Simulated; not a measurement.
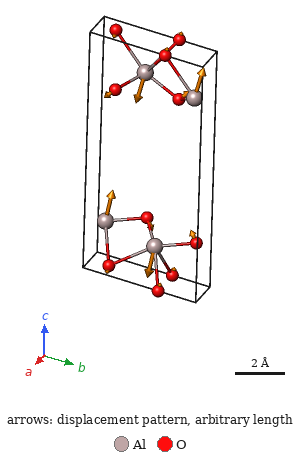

Phonons of solid Al₂O₃, space group P-6m2 (No. 187), at the zone centre of a doubled cell. The levels lie at 25 (×2), 127, 130, 251, 261 (×2), 263, 264, 322, 336, 388, 478, 569, 604, 648, 678, 709 (×4), 719, 722, 728, 743, 754 (×2) cm⁻¹. One mode is drawn. The orange arrows are the displacements of the atoms (eigenvector over the root of the mass), of arbitrary overall length and sign. A ball-and-stick model of the cell of the calculation, seen slightly off an axis.

Theory: DFT LDA, scalar-relativistic, plane waves, PAW. (plane-wave cutoff 420 eV; k-point mesh 8 × 8 × 8; occupations gaussian; smearing width 0.05 eV; no spin polarisation)

Frequencies are those without the non-analytic (LO–TO) term.

**Which of these frequencies is the drawn mode's?**

The level at 127 cm⁻¹. This is a non-degenerate mode, level 2 of 21, counted from below (the three translations aside). Atoms of one kind move against one another, with no net shift of any sublattice; the kinetic energy is shared as Al 92 %, O 8 %. It changes sign from one half of the doubled cell to the other: it belongs to the zone boundary, q = (0, 1/2, 1/2) in the reciprocal vectors of the undoubled cell.

Limits of the set-up: layers or molecules are held without a dispersion correction, so any spacing between them is unreliable.

Cost: the LDA phonon run behind this took 7.2 min of wall time on 2 threads of Arm Neoverse V1, with a peak memory of 1.1 GiB. The command was `dft run input.yaml --threads 2 --pin off --max-ram 5120MiB --backend cpu --events-out ev --progress --plain --runs-dir out`. The host was shared, so the time is rough. The program was a development build.
